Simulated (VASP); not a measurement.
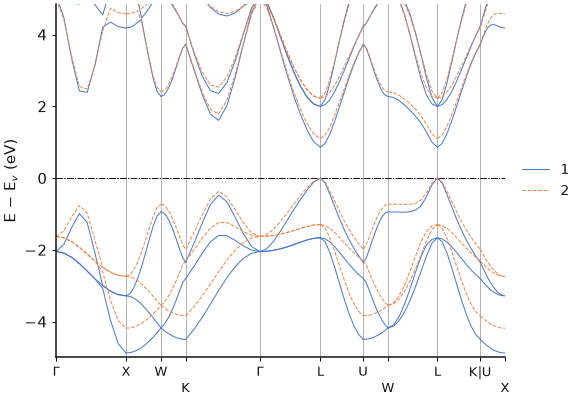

Band structures of rocksalt PbSe, space group Fm-3m, 2 atoms in the primitive cell, in two conditions, on a common k axis. Each is counted from its own valence-band top. Computed with VASP 6.6.1: TB-mBJ, VASP PAW PBE potentials, release 64 (Pb_d, Se), no spin polarisation, no spin-orbit coupling.

> Which set of bands belongs to which condition: 28.67 Å³ per atom or 30.96 Å³ per atom?

1: 28.67 Å³ per atom; 2: 30.96 Å³ per atom. At 28.67 Å³ per atom the gap along the path is 0.86 eV, direct; at 30.96 Å³ per atom the gap along the path is 1.10 eV, direct.

The top valence band spans 3.3 eV in the first set and 2.7 eV in the second.

The PAW data sets were made with another functional. Spin-orbit coupling is left out, which matters for Pb and Se. This is a model potential built to give gaps, with no total energy.

Cost: of two timed runs behind this (TB-mBJ band structure), the shorter needed 1.9 min of wall time and the longer 5.9 min, on one MPI rank of Intel Xeon Platinum 8375C (Ice Lake) or Intel Xeon Platinum 8559C (Emerald Rapids). Shared hosts.
